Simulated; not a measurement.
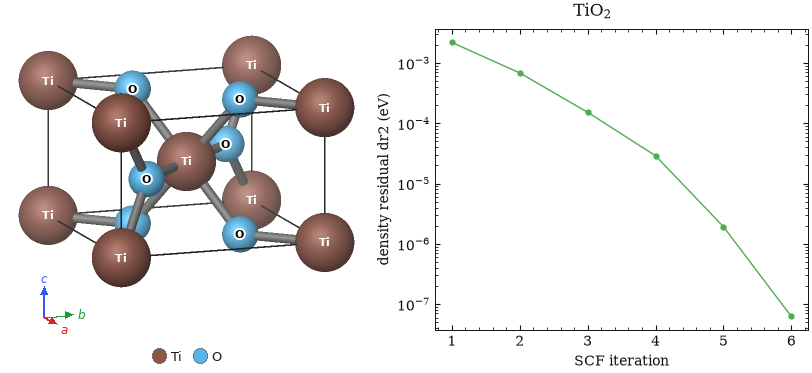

Beside the plot: the structure in its conventional cell.

The plot shows the SCF iterations of a calculation: density residual dr2. The starting density is a sum of atomic densities corrected by a trained network.

TiO2 (6 atoms in the cell), run with an electronic-structure code.

```
crystal:
  lattice:
    - [4.64479425, 0.0, 0.0]
    - [0.0, 4.64479425, 0.0]
    - [0.0, 0.0, 2.9630694318]
  atoms:
    - { symbol: Ti, position: [0.5, 0.5, 0.5] }
    - { symbol: Ti, position: [0.0, 0.0, 0.0] }
    - { symbol: O, position: [0.1948033029, 0.8051966971, 0.5] }
    - { symbol: O, position: [0.8051966971, 0.1948033029, 0.5] }
    - { symbol: O, position: [0.3051966971, 0.3051966971, 0.0] }
    - { symbol: O, position: [0.6948033029, 0.6948033029, 0.0] }
basis:
  ecutwfc: 420
kpoints:
  mp_grid: { grid: [6, 6, 10] }
hamiltonian:
  xc: pbe
scf:
  occupations: { method: fixed }
  max_iter: 100
output:
  forces: true
  eigenvalues: true
  stress: true
```

Command:
```bash
dft run input.yaml --threads 2 --pin off --max-ram 5120MiB --backend cpu --events-out ev --progress --plain --runs-dir out
```

How did this run end?

Answer. It converged, after 6 iterations. The residual falls at every step.

What is the residual at the start and at the end?

Answer. It starts near 2 × 10⁻³ and ends near 6 × 10⁻⁸ eV.

Is anything amiss with this input?

Answer. The input holds an odd setting (fixed occupations whatever the gap). The SCF closed; whether the result suffers isn't judged here.

Timing: the run behind this (6 atoms in its input) took 1.5 s on 2 threads of Intel Xeon 6975P-C (Granite Rapids), with a peak memory of 0.42 GiB. The host was shared, and the program was a development build.
